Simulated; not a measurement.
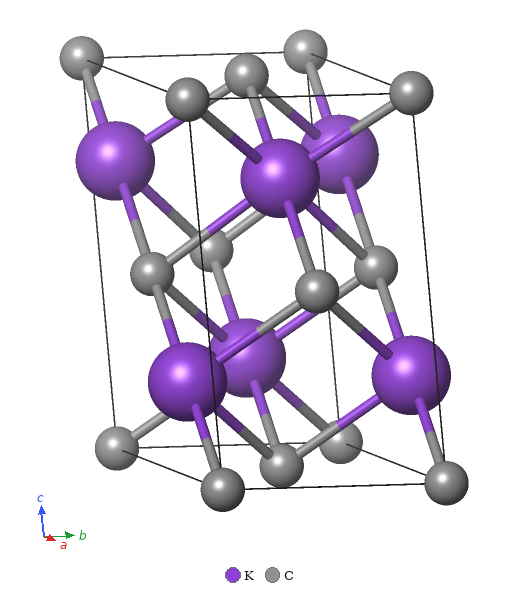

The crystal in a ball-and-stick representation, seen slightly off an axis. One conventional unit cell is framed, with atoms on its boundary repeated. Cell: a = 7.56 Å, b = 4.37 Å, c = 7.56 Å, α = 90.00°, β = 109.41°, γ = 90.00°.

The model was built from a structure listed in the Materials Project. The cell was then strained or its atoms displaced on purpose. The program was used for an electronic-structure calculation on it.

> Describe the arrangement of the atoms.

The stoichiometry is KC. It is base-centred monoclinic, space group Cm (No. 8). The cell has 8 atoms, namely 4 K, 4 C. K is coordinated by six C in a distorted octahedral arrangement at about 2.9 to 3.2 Å. The C atoms are each bonded to six K in an octahedral arrangement at about 2.9 to 3.2 Å. The bonds build a three-dimensional framework.

Electronic-structure method: DFT PBE, scalar-relativistic, plane waves, PAW. Parameters: an energy cutoff of 420 eV, k-points about 0.17 Å⁻¹ apart, Gaussian smearing of 0.05 eV, collinear spins.

> Which atoms carry magnetic moments in this run, and how do they order?

The state reached is ferromagnetic. Sizes: C 2.2 to 2.3 μB; net moment 6.0 μB in the run's cell of 4 atoms.

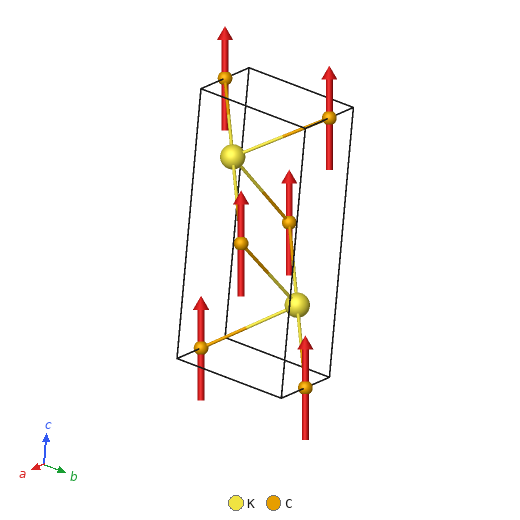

Site moments above 0.25 μB as arrows, small induced ones on non-metal atoms left out (red along the largest or up, blue against, purple across). The run's cell of 4 atoms is drawn, so axes and origin can differ from the first picture.

> What is the band gap, if any?

A semiconductor at this level, with a gap of 0.55 eV on the k-mesh.

> Do the forces and the stress vanish for this geometry?

No. The largest force is 0.20 eV/Å, on K. The pressure is 0.1 GPa, close to zero.

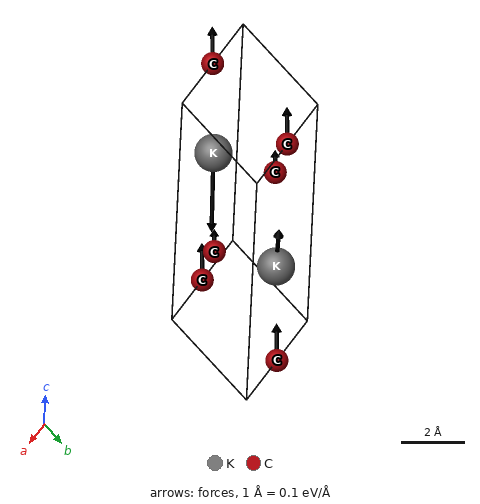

The forces as arrows. The run's cell of 4 atoms is drawn, so axes and origin can differ from the first picture.

Timing: the PBE single point behind this (4 atoms in its input) needed 2.4 min of wall time on one thread of AMD EPYC 7R13 (Zen 3), with a peak memory of 1.3 GiB. The command was `dft run input.yaml --threads 1 --pin off --max-ram 2560MiB --backend cpu --events-out ev --progress --plain --runs-dir out`. The host was shared with other jobs. The program was a development build.
